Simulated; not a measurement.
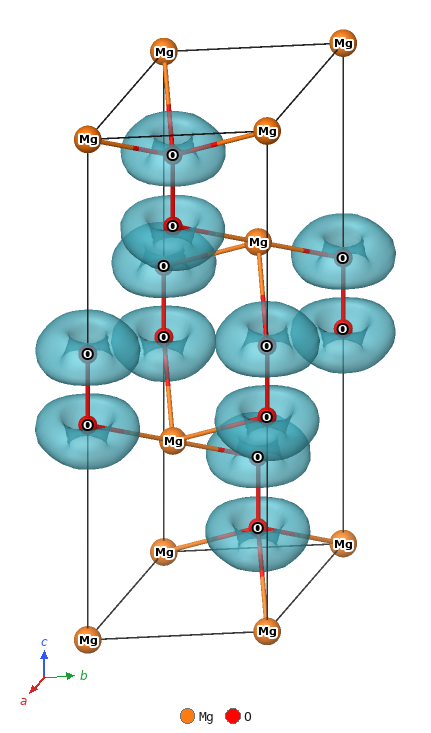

MgO2. Isosurface of the ELF at 0.8 (cyan), seen at an oblique angle. Core shells and regions of very low density are left out. Sticks mark near contacts.

Space group R-3m; a cell that goes back to a database of computed crystals (as listed there, or changed since), not necessarily the ambient phase.

The calculation used an electronic-structure code, Kohn-Sham DFT of a periodic cell, LDA, built-in PAW.

Core electrons are frozen (PAW), and the valence fields are smoothed inside the atomic spheres.

Input

```
crystal:
  lattice:
    - [1.604761016, 0.9265092046, 3.4939788749]
    - [-1.604761016, 0.9265092046, 3.4939788749]
    - [0.0, -1.8530184092, 3.4939788749]
  atoms:
    - { symbol: Mg, position: [0.0, 0.0, 0.0] }
    - { symbol: O, position: [0.571214, 0.571214, 0.571214] }
    - { symbol: O, position: [0.428786, 0.428786, 0.428786] }
hamiltonian:
  xc: lda
  pseudopotentials: { kind: paw }
kpoints:
  mp_grid: { grid: [10, 10, 10] }
scf:
  occupations: { method: fermi_dirac, width: 0.05 }
output:
  forces: true
  stress: true
  eigenvalues: true
  write_density: true
  write_potential: true
  elf: true
  volumetric_format: npy
relax:
  f_tol: 0.01
  max_steps: 40
  cell: { stress_tol: 0.05 }
```

Command:

```sh
dft run input.yaml --threads 2 --pin off --max-ram 5632MiB --backend cpu --events-out ev --progress --plain --runs-dir out
```

Below, planes, directions and counts refer to the conventional cell (a = 3.12 Å, b = 3.12 Å, c = 10.28 Å, α = 90.00°, β = 90.00°, γ = 120.00°).

The fields are those of the run's last geometry, not of the input's.

Question: Identify the bonds, lone pairs and shells in this picture.

Answer: The surface consists of six regions wrapped around O (the valence shell of each), counted in one cell of 9 atoms. Regions shared between cells count once.

Values along some short contacts:
O–O (1.45 Å): the ELF peaks at about 0.75 between the atoms. Mg–O (2.05 Å): the ELF peaks at about 0.90 in the valence shell of O, 0.6 Å from its nucleus, and is about 0.35 at the midpoint: an ionic contact with no shared pair.

Question: Does the calculation make it a metal, or give it a gap?

Answer: It is gapped, with a Kohn–Sham gap of 2.6 eV at the computed k-points (the band edges may lie off the mesh, which would make the gap smaller).

Timing: the LDA cell relaxation behind this (3 atoms in its input) took 13 s of wall time on 2 threads of Intel Xeon Platinum 8375C (Ice Lake), with a peak memory of 0.38 GiB. The host was shared, so the time is rough. The program was a development build.
